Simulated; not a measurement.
System: AlCo (space group Pm-3m).

Calculation: plane-wave DFT, collinear spins; energies at scaled volumes of the given cell, shape and fractions fixed, counted from the fit's minimum, third-order Birch-Murnaghan fit. All runs: collinear spin.

```tsv
setting	value
k mesh	9×9×9
occupations	Fermi–Dirac
smearing width	0.05 eV
potentials	built-in PAW
```

Settings that differ: r2SCAN: density cutoff 2000 eV, wave cutoff 500 eV; LDA: density cutoff 1680 eV, wave cutoff 420 eV; PBE: density cutoff 1680 eV, wave cutoff 420 eV.

Describe the result: the energy against volume, with one curve for each functional. The cases: r2SCAN; LDA; PBE.

The fitted equilibrium volumes, smallest first, are LDA 10.901, r2SCAN 11.257, PBE 11.598 Å³/atom. The fitted bulk moduli, smallest first, are PBE 179.2, r2SCAN 195.5, LDA 207.9 GPa.

r2SCAN:
```
volume (Å³/atom)  energy (meV/atom)
           10.53              31.95
           10.76              14.64
           10.98               4.28
           11.21               0.19
           11.43               1.57
           11.65               8.00
           11.88              19.01
```

LDA:
```
volume (Å³/atom)  energy (meV/atom)
           10.53               8.55
           10.76               1.25
           10.98               0.38
           11.21               5.27
           11.43              15.30
           11.65              29.97
           11.88              48.79
```

PBE:
```
volume (Å³/atom)  energy (meV/atom)
           10.53              64.65
           10.76              38.82
           10.98              20.13
           11.21               7.86
           11.43               1.39
           11.65               0.15
           11.88               3.64
```

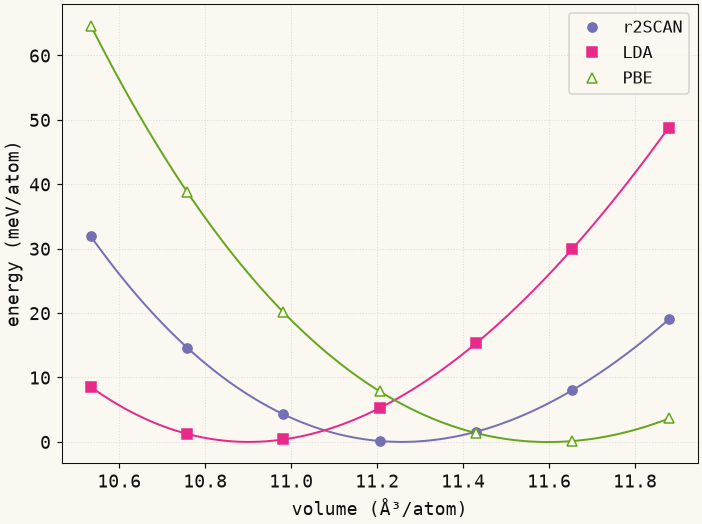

Limits of the calculation: state may lie high (r2SCAN).

Wall times with 2 atoms in the input: LDA single point (7 runs), 2 to 3.8 s each on one thread; PBE single point (7 runs), 4 to 5.6 s each on 2 threads; r2SCAN single point (7 runs), 5.4 to 8.8 s each on one thread; LDA equation of state, 18 s on one thread; PBE equation of state, 32 s on 2 threads; r2SCAN equation of state, 49 s on one thread. They ran on AMD EPYC 7571 or Intel Xeon at 2.3 GHz. This isn't a like-for-like benchmark. The hosts were shared, and the program was a development build.
